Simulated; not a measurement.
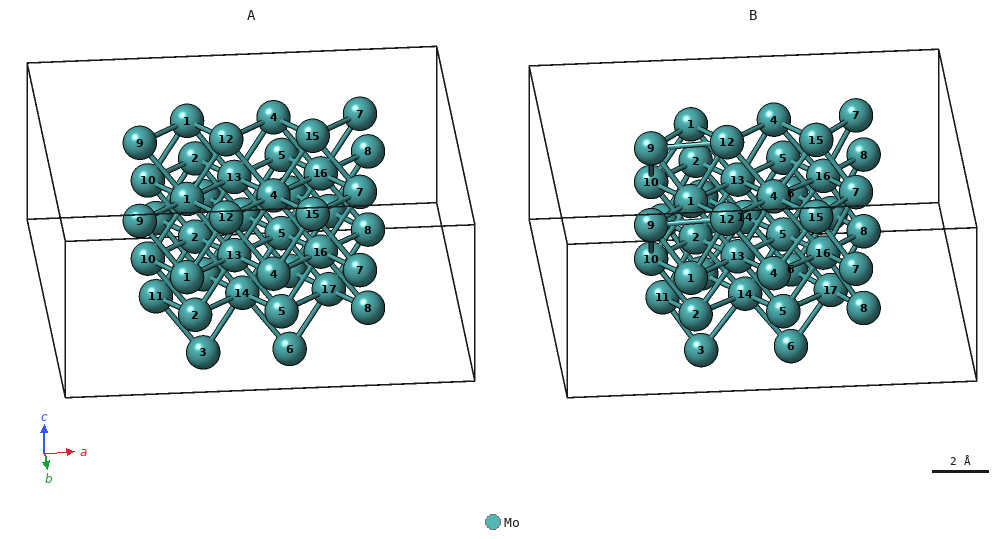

Two geometries of a wire of composition Mo, drawn at one scale. One is the start of a relaxation, the other its converged end. Style: ball-and-stick. Shown: the 2 repeat of the cell, with the vacuum cut short (origin shifted), from a free direction.

Theory: DFT PBEsol, scalar-relativistic, plane waves, PAW. Settings: plane-wave cutoff 420 eV; k-point mesh 1 × 1 × 17; occupations gaussian; smearing width 0.05 eV; no spin polarisation; cell relaxed at fixed a, b, alpha, beta, gamma; force threshold 0.02 eV/Å; at most 45 steps.

Which of the two is the end point?

Answer. Structure B is the relaxed one. Case: wire along [0 0 1], 17 atoms a period. The largest move relative to the structure's centre is that of Mo9, 0.44 Å. Along the periodic axis the drawn cell goes c 6.259 → 6.143 Å (−1.9 %). Among the contacts that change: Mo9–Mo10 3.129 → 2.779 Å, Mo3–Mo11 2.710 → 2.392 Å, Mo1–Mo9 2.710 → 2.409 Å, Mo5–Mo6 3.129 → 2.906 Å. Among the angles between lasting bonds that change: Mo15–Mo7–Mo15 70.5° → 79.9°, Mo1–Mo9–Mo1 70.5° → 79.2°, Mo16–Mo8–Mo17 109.5° → 117.5°. Over 6 accepted moves (8 points after the start) the energy falls by 3.509 eV per cell of the calculation. Largest force component: 2.9 eV/Å at the start, 0.0077 eV/Å at the end. The line search rejected the trial step at point 3 of the run, counted from 0. The SCF was repeated once at an unchanged geometry on a basis and grid sized afresh for the cell, which shifted the energy by 0.8 meV per cell of the calculation at most.

The PBEsol cell relaxation behind this (17 atoms in its input) took 8.8 min of wall time on 4 threads of Arm Neoverse V1, with a peak memory of 2.8 GiB. The command was `dft run input.yaml --threads 4 --pin off --max-ram 11264MiB --backend cpu --events-out ev --progress --plain --runs-dir out`. The host was shared with other jobs. The program was a development build.
